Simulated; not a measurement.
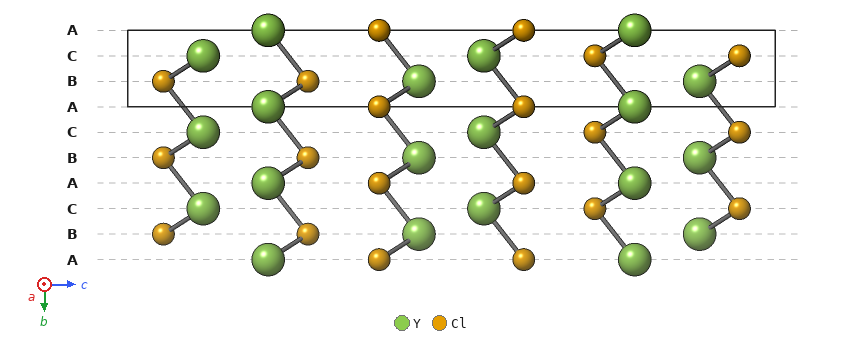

Projection along an edge of the hexagonal mesh, stacking direction c to the right. The dashed lines mark the three columns A (0, 0), B (1/3, 2/3) and C (2/3, 1/3). The sequence starts with the first layer at or above the cell's origin.

The compound is YCl, taken as a calculation's input that goes back to an entry of the Crystallography Open Database (an earlier step may have relaxed or displaced it).

List the layers of one repeat.

Cl(B) – Y(C) – Y(A) – Cl(B) – Cl(A) – Y(B) – Y(C) – Cl(A) – Cl(C) – Y(A) – Y(B) – Cl(C) (twelve layers in 27.53 Å).

Heights of the layers:

```csv
layer,atoms (column),height (Å),to next (Å)
1,Cl(B),1.51,1.69
2,Y(C),3.21,2.76
3,Y(A),5.97,1.69
4,Cl(B),7.66,3.03
5,Cl(A),10.69,1.69
6,Y(B),12.38,2.76
7,Y(C),15.14,1.69
8,Cl(A),16.84,3.03
9,Cl(C),19.86,1.69
10,Y(A),21.56,2.76
11,Y(B),24.32,1.69
12,Cl(C),26.01,3.03
```

Timing: the run behind this (4 atoms in its input) took 68 s of wall time on one thread (processor not recorded). The program was a development build.
